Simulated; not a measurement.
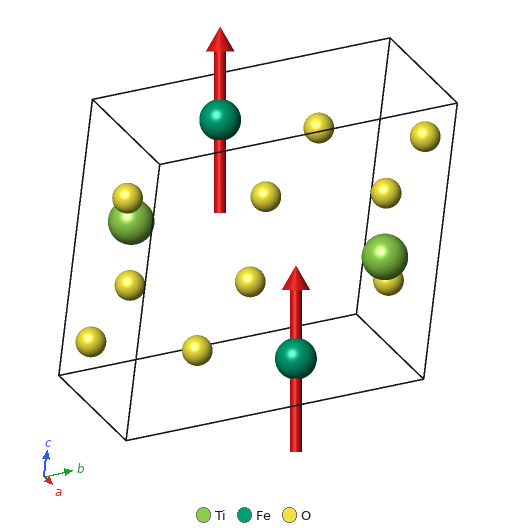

View slightly off an axis, drawn as a spheres-only model. The box is the cell (the run's own, in a reduced setting); atoms on or close to its faces, edges and corners are drawn wherever they repeat. Arrows are the site magnetic moments above 0.25 μB (those induced on non-metal atoms are left out); longer means larger, and red and blue are up and down (without spin-orbit coupling the axis itself is arbitrary).

This is the lowest state found for TiFeO₃. Run with an electronic-structure code, DFT, PAW plane waves, r2SCAN+U and these settings: wavefunction cutoff 500 eV, k-points about 0.37 Å⁻¹ apart, Methfessel-Paxton smearing of 0.21 eV, U_eff = 1.72 eV on Fe d, U_eff = 2.16 eV on Ti d, collinear spins.

Q: What do the arrows say about the order?

A: Ferromagnetic (within this cell). Site moments: 2 Fe +3.4 μB. The net spin moment of the whole cell is 8.0 μB, including what lies between the atoms and on sites without an arrow.

Provenance: a measured structure from the Crystallography Open Database, scaled to 100.1 % of the listed volume; not relaxed. The program was used for an electronic-structure calculation on it.

Cost: the run behind this (10 atoms in its input) needed 3 min of wall time on 2 threads (processor not recorded). The program was a development build.
